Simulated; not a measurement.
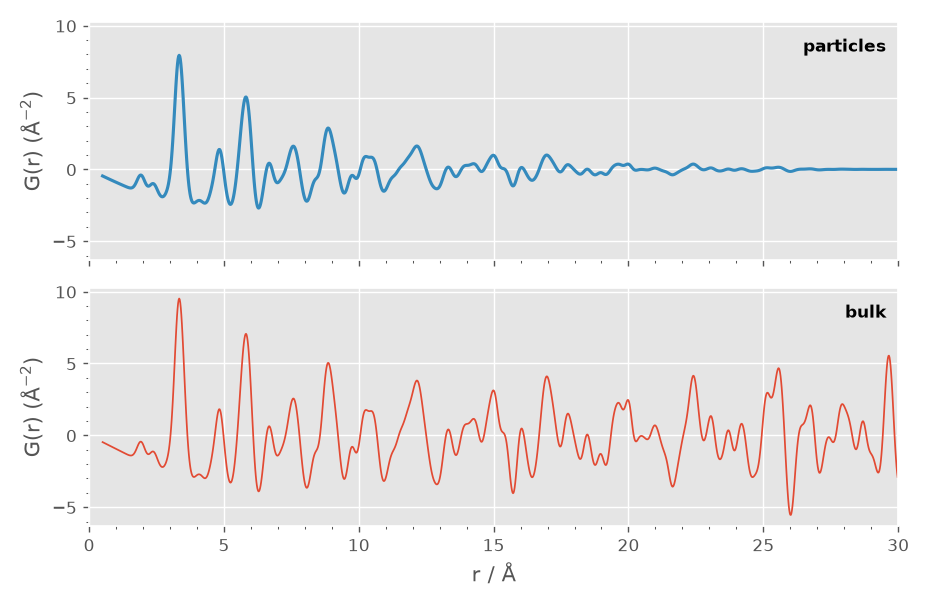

The curve is a calculated X-ray PDF: distances of the static structure, each pair weighted by the product of the atomic numbers (X-ray weights at Q = 0), broadened by Gaussians with σ = 0.15 Å, for spherical particles of AgO with the bulk structure: the bulk G(r) is multiplied by the envelope of a sphere of diameter D, 1 − 3r/2D + r³/2D³, with no surface relaxation. The number density is 0.0751 atoms per Å³. Structure used: the input geometry of an electronic-structure calculation (not necessarily at equilibrium).

Estimate the particle diameter.

Answer. About 30 Å (3.0 nm): the signal is half of the bulk amplitude at r ≈ 10.4 Å and vanishes at r = D, fading from view somewhat earlier.

Roughly how many atoms does one particle hold?

Answer. About 1100 (number density 0.0751 Å⁻³ times πD³/6).

Timing: the run behind this (4 atoms in its input) took 1.5 s of wall time on 2 threads (processor not recorded). The program was a development build.
